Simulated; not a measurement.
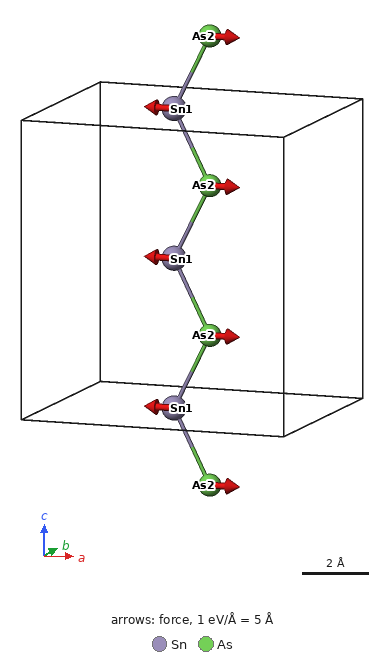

Starting geometry of a wire of composition SnAs with the computed forces as red arrows. Style: ball-and-stick. Shown: the 2 repeat of the cell, with the vacuum cut short, slightly off an axis.

Case: zigzag chain of atoms.

All numbers below come from DFT PBEsol, scalar-relativistic, plane waves, PAW.

The input:
```yaml
crystal:
  lattice:
    - [10.2, 0.0, 0.0]
    - [0.0, 9.3, 0.0]
    - [0.0, 0.0, 4.6275105205]
  atoms:
    - { symbol: Sn, position: [0.4432903122, 0.5, 0.0], spin: 0.5 }
    - { symbol: As, position: [0.5567096878, 0.5, 0.5], spin: 0.5 }
basis:
  ecutwfc: 420
kpoints:
  mp_grid: { grid: [1, 1, 14] }
hamiltonian:
  xc: pbesol
scf:
  occupations: { method: gaussian, width: 0.05 }
output:
  forces: true
  stress: true
  eigenvalues: true
  populations: true
  write_density: true
  write_potential: true
  elf: true
  volumetric_format: npy
magnetization:
  spin_polarized: true
relax:
  adjacent_minimum: "off"
  f_tol: 0.01
  max_steps: 45
  cell: { fix: [a, b, alpha, beta, gamma], stress_tol: 0.03 }
```

Launched with:
```bash
dft run input.yaml --threads 2 --pin off --max-ram 5120MiB --backend cpu --events-out ev --progress --plain --runs-dir out
```

**Is this structure relaxed? If not, where do the atoms go?**

It isn't relaxed: the largest force vector, on As atoms, is 0.20 eV/Å. The atoms end up moving mostly along the starting forces (cosine between the two patterns 1.00). The largest moves relative to the layer's centre, 0.15 Å, are those of Sn1 and As2. By element the largest moves are Sn 0.15 Å, As 0.15 Å. Along the periodic axis the drawn cell goes c 9.255 → 8.185 Å (−11.6 %). Some distances before and after: Sn1–As2 2.587 → 2.514 Å. Among the angles between lasting bonds that change: As2–Sn1–As2 126.9° → 109.0°, Sn1–As2–Sn1 126.9° → 109.0°. After 4 accepted moves (6 points after the start) the energy has fallen by 0.354 eV per cell of the calculation. Largest force component: 0.2 eV/Å at the start, 0.0013 eV/Å at the end. The line search rejected the trial step at point 3 of the run, counted from 0. The SCF was repeated once at an unchanged geometry on a basis and grid sized afresh for the cell, which shifted the energy by 0.9 meV per cell of the calculation at most. The program noted that the starting moments weren't kept.

Limits of the set-up: the k-point mesh is coarse for a cell with partly filled bands.

Run time: the PBEsol cell relaxation behind this (2 atoms in its input) took 63 s on 2 threads of Arm Neoverse V2, with a peak memory of 0.64 GiB. The host was shared, and the program was a development build.
